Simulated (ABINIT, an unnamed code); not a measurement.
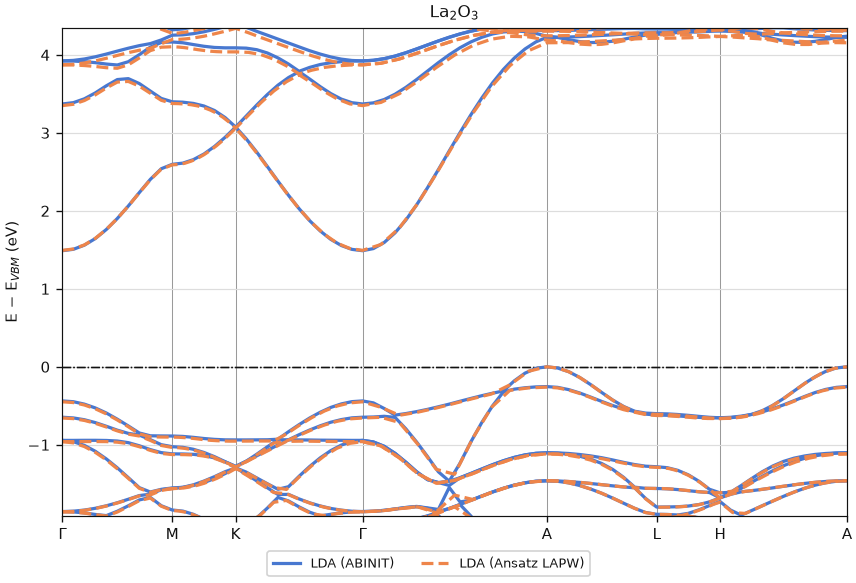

Band structures of La₂O₃, space group P321 (No. 150), 5 atoms in the cell (a = 6.370 Å, c = 3.290 Å (hexagonal axes)), by two programs with one functional on the same cell. Each is counted from its own valence-band top.

**How do the runs compare?**

The gap hardly changes: LDA (ABINIT) gives a gap of 1.49 eV along the path and LDA (unnamed-code LAPW) gives a gap of 1.49 eV along the path.

Settings. LDA (ABINIT): JTH PAW LDA v2.0, no spin polarisation, no spin-orbit coupling, 5×5×8 k mesh, 626 eV cutoff, Fermi-Dirac smearing of 0.05 eV (ABINIT). LDA (unnamed-code LAPW): all-electron LAPW, no spin polarisation, no spin-orbit coupling, 5×5×8 k mesh, Fermi-Dirac smearing of 0.05 eV (unnamed code).

Bands are joined in order of energy. The cell is at −5 GPa in LDA (ABINIT) and −5 GPa in LDA (unnamed-code LAPW). Spin-orbit coupling is left out, which matters for La. Semilocal functionals put the empty 4f levels of La too low. LDA, GGA and most meta-GGA functionals understate gaps. The usual form of La2O3 is the A type (P-3m1).

Wall-clock times with 5 atoms in the input: LDA band structure in the unnamed code, 14 s on 4 threads of Intel Xeon 6975P-C (Granite Rapids). The hosts were shared, so the times are rough. The unnamed code was a development build.
